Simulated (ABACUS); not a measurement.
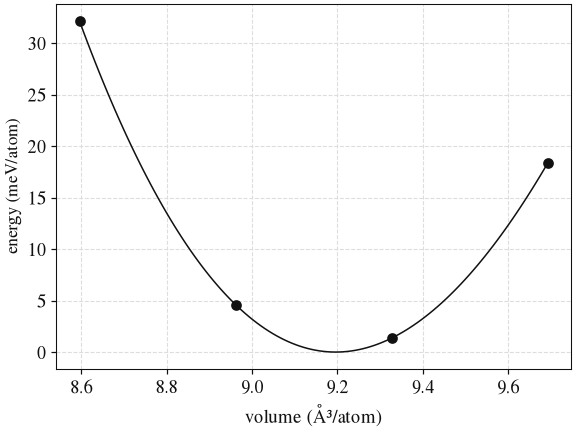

The picture above shows the energy against volume.

Method: DFT in plane waves or numerical atomic orbitals with pseudopotentials, no spin polarisation; energies at scaled volumes of the given cell, shape and fractions fixed, counted from the fit's minimum, third-order Birch-Murnaghan fit (ABACUS 3.10.1). Level: WC.

### For which of these solids was it computed?
A. SiC, F-43m (No. 216)
B. GaAs, F-43m (No. 216)
C. BN, R3m (No. 160)

C, BN: energy from 1.36 meV/atom to 32.14 meV/atom, V0 9.196 Å³/atom, B0 237 GPa. The others give: GaAs, energy from 1.24 meV/atom to 22.33 meV/atom, V0 22.67 Å³/atom, B0 68.2 GPa; SiC, energy from 0.53 meV/atom to 39.32 meV/atom, V0 10.46 Å³/atom, B0 216 GPa.

For BN, limits of the calculation: the atomic fractions, and in a volume scan the shape, are frozen while scaling, which makes layered, chain and framework solids too stiff.

Run times: 15 timed runs behind this (WC equation of state; inputs of 2 atoms) needed 2.2 to 85 s of wall time each (median 18 s), on 4 MPI ranks of various Intel Xeon processors. Launch command: `OMP_NUM_THREADS=1 mpirun -np 4 abacus > log`. The hosts were shared with other jobs.
